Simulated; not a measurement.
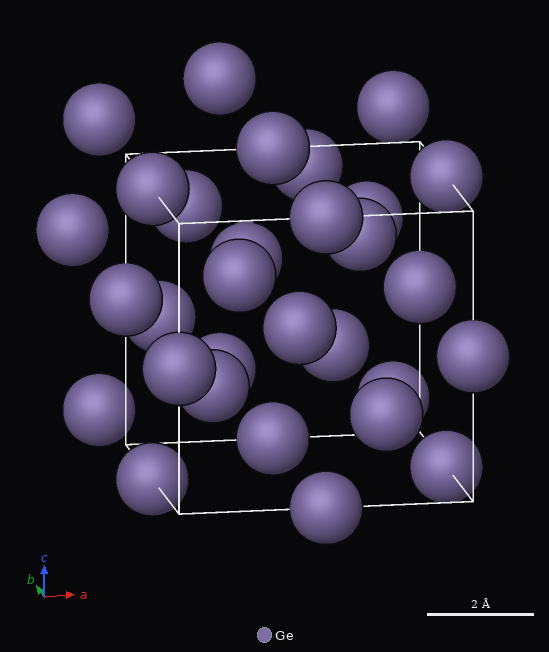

Reference structure: crystalline Ge (set up in Fd-3m). A spheres-only model of the conventional cell (4 times the calculation's cell), repeated 1 × 2 × 1 with one cell outlined, seen slightly off an axis. Lengths and directions refer to the drawn axes.

Computed with DFT r2SCAN, scalar-relativistic, plane waves, PAW. Set-up: plane-wave cutoff 500 eV; k-point mesh 12 × 12 × 12; occupations gaussian; no spin polarisation. Smearing widths differ between the runs.

The variant: Every germanium atom is replaced by gallium, which gives Ga. Cell and atoms are relaxed again (to zero pressure within 0.1 GPa, forces under 0.01 eV/Å).

What does the calculation give for the changed structure?

The volume per atom goes from 22.84 to 24.09 Å³. The volume changes by +5.4 %, with a = b = c 5.675 → 5.776 Å (+1.8 %). The space group stays Fd-3m (No. 227).

The changed structure in the same view:

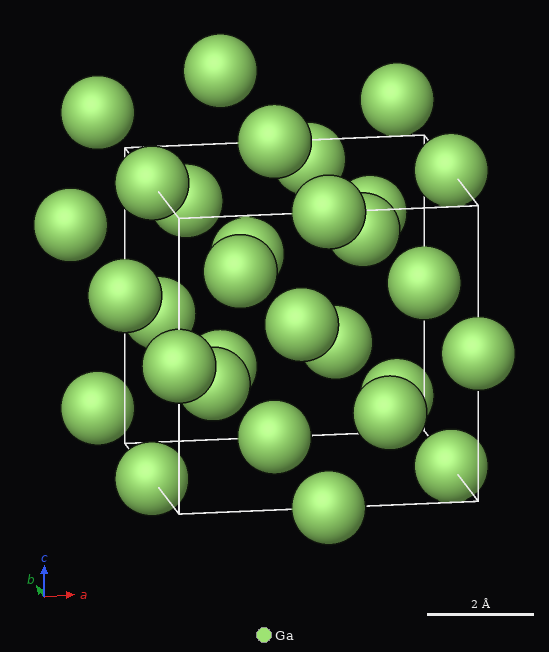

Run times: of two of the runs behind this (r2SCAN cell relaxation; inputs of 2 atoms), the shorter took 10 s of wall time and the longer 23 s, on one thread of Intel Xeon Platinum 8488C (Sapphire Rapids). The hosts were shared with other jobs. The program was a development build.
